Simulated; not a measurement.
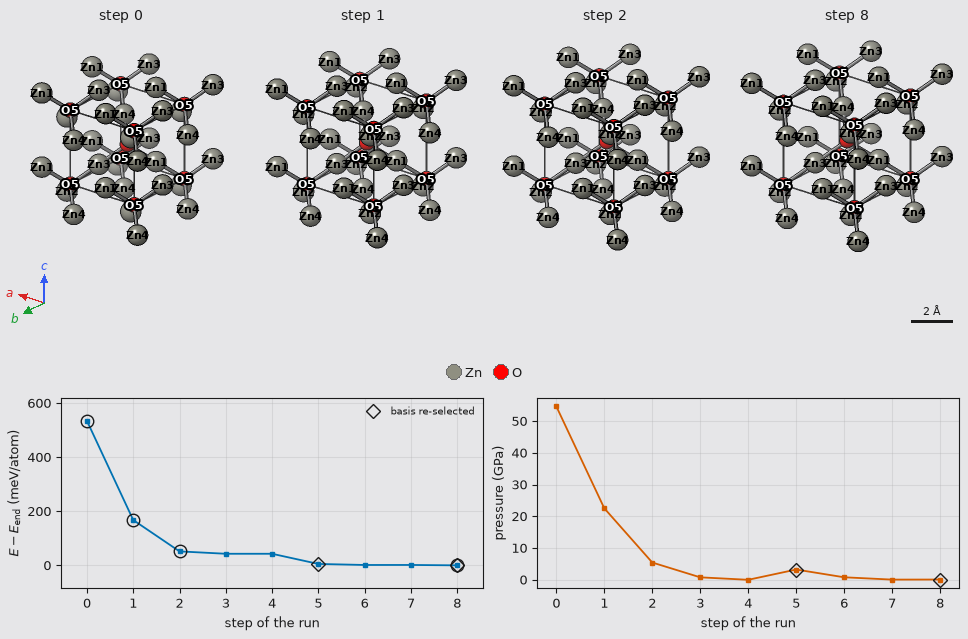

Frames of a relaxation of solid Zn2O (a generated structure, set up in Pn-3m) (coarse preliminary run), marked on the history of the run. The picture is a ball-and-stick view of the cell of the calculation, seen from a free direction.

Case: Cu → Zn on all its sites, cell and atoms relaxed.

Computed with DFT PBEsol, scalar-relativistic, plane waves, PAW. Set-up: plane-wave cutoff 420 eV; k-point mesh 6 × 6 × 6; occupations gaussian; smearing width 0.1 eV; no spin polarisation; cell and atoms relaxed; force threshold 0.05 eV/Å; at most 60 steps.

Q: What happens along the run?

A: The energy falls by 534 meV per atom in 6 accepted moves (8 points after the start). All forces vanish by symmetry, so only the cell relaxes. Pressure: 54.62 GPa at the start and 0.07 GPa at the end. The SCF was repeated twice at an unchanged geometry on a basis and grid sized afresh for the cell, which shifted the energy by 37.6 meV per atom at most. No atom moves by more than 0.005 Å relative to the cell. The volume changes by +37.7 %, with a = b = c 4.055 → 4.511 Å (+11.2 %). Among the contacts that change: O–Zn 1.756 → 1.953 Å. The space group stays Pn-3m (No. 224). The run took 62 s on 1 thread of Intel(R) Xeon(R) Platinum 8259CL CPU @ 2.50GHz (Skylake/Cascade Lake), with other jobs on the host, peak memory 0.44 GiB. Energy changes below include the shifts from bases selected anew. From step 0 to 1: volume +14.5 %, energy −367 meV per atom. From step 1 to 2: volume +11.3 %, energy −116 meV per atom. From step 2 to 8: volume +8.1 %, energy −51.7 meV per atom.

| step | E − E(0), meV/atom | pressure, GPa | volume, Å³/atom | note |
| --- | --- | --- | --- | --- |
| 0 | 0.00 | 54.62 | 11.110 |  |
| 1 | -366.64 | 22.51 | 12.718 |  |
| 2 | -482.51 | 5.43 | 14.150 |  |
| 3 | -491.35 | 0.77 | 14.675 |  |
| 4 | -491.37 | -0.01 | 14.769 |  |
| 5 | -528.95 | 3.22 | 14.769 | same geometry, new basis |
| 6 | -532.77 | 0.78 | 15.165 |  |
| 7 | -532.72 | 0.05 | 15.297 |  |
| 8 | -534.17 | 0.07 | 15.297 | same geometry, new basis |
